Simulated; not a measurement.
```cif
data_structure
_symmetry_space_group_name_H-M 'P 1'
_symmetry_Int_Tables_number 1
_cell_length_a 6.1882
_cell_length_b 6.1882
_cell_length_c 10.1293
_cell_angle_alpha 90.000
_cell_angle_beta 90.000
_cell_angle_gamma 120.000
_cell_volume 335.93
loop_
_atom_site_label
_atom_site_type_symbol
_atom_site_fract_x
_atom_site_fract_y
_atom_site_fract_z
_atom_site_occupancy
Mn1 Mn 0.16667 0.33333 0.06194 1
Si1 Si 0.66716 0.33433 0.06196 1
Si2 Si 0.16567 0.83284 0.06196 1
Si3 Si 0.66716 0.83284 0.06196 1
Si4 Si 0.83337 0.16668 0.56203 1
Si5 Si 0.33332 0.16668 0.56203 1
Si6 Si 0.83333 0.66667 0.56262 1
Si7 Si 0.33332 0.66663 0.56203 1
Si8 Si 0.00121 0.49879 0.31246 1
Si9 Si 0.49757 0.49879 0.31246 1
Si10 Si 0.00121 0.00243 0.31246 1
Si11 Si 0.50000 0.00000 0.31097 1
Si12 Si 0.99924 0.50076 0.81210 1
Si13 Si 0.50152 0.50076 0.81210 1
Si14 Si 0.99924 0.99848 0.81210 1
Si15 Si 0.50000 0.00000 0.81284 1
C1 C 0.16667 0.33333 0.26201 1
C2 C 0.66694 0.33388 0.25061 1
C3 C 0.16612 0.83306 0.25061 1
C4 C 0.66694 0.83306 0.25061 1
C5 C 0.83276 0.16638 0.74982 1
C6 C 0.33362 0.16638 0.74982 1
C7 C 0.83333 0.66667 0.74702 1
C8 C 0.33362 0.66724 0.74982 1
C9 C 0.99910 0.99821 0.50057 1
C10 C 0.50000 0.00000 0.49893 1
C11 C 0.99910 0.50090 0.50057 1
C12 C 0.50179 0.50090 0.50057 1
C13 C 0.99332 0.98664 0.99561 1
C14 C 0.50000 0.00000 0.00018 1
C15 C 0.99332 0.50668 0.99561 1
C16 C 0.51336 0.50668 0.99561 1
```

Spin-polarised.

Method: DFT PBE, scalar-relativistic, plane waves, PAW.

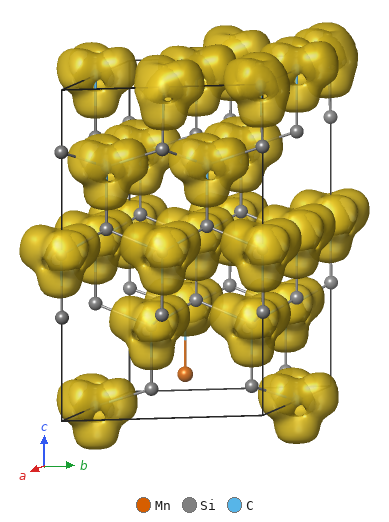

MnSi15C16 (cell charge −1, with a compensating background) (cell with a defect). Isosurface of the ELF at 0.7 (yellow), seen slightly off an axis. Only the valence region is drawn (cores and ρ < 0.01 e/Å³ removed). Sticks mark near contacts.

Question: Identify the bonds, lone pairs and shells in this picture.

Answer: At this value the surface marks out 16 regions on C in which the atom's valence shell and bonds are merged, counted in one cell of 32 atoms. Any copies at cell faces, edges or corners count once. Along the contacts the grid gives the following. Si–C (1.85 Å): the ELF peaks at about 0.90 between the atoms. Mn–C (1.98 Å): the ELF peaks at about 0.85 in the valence shell of C, 0.7 Å from its nucleus, and is about 0.40 at the midpoint.

Run time: the PBE relaxation behind this (32 atoms in its input) needed 8.4 s (wall time) on 4 threads of Intel Xeon 6975P-C (Granite Rapids), with a peak memory of 1.2 GiB. Command: `dft run input.yaml --threads 4 --pin off --max-ram 10240MiB --backend cpu --events-out ev --progress --plain --runs-dir out`. The host was shared, so the time is rough. The program was a development build.
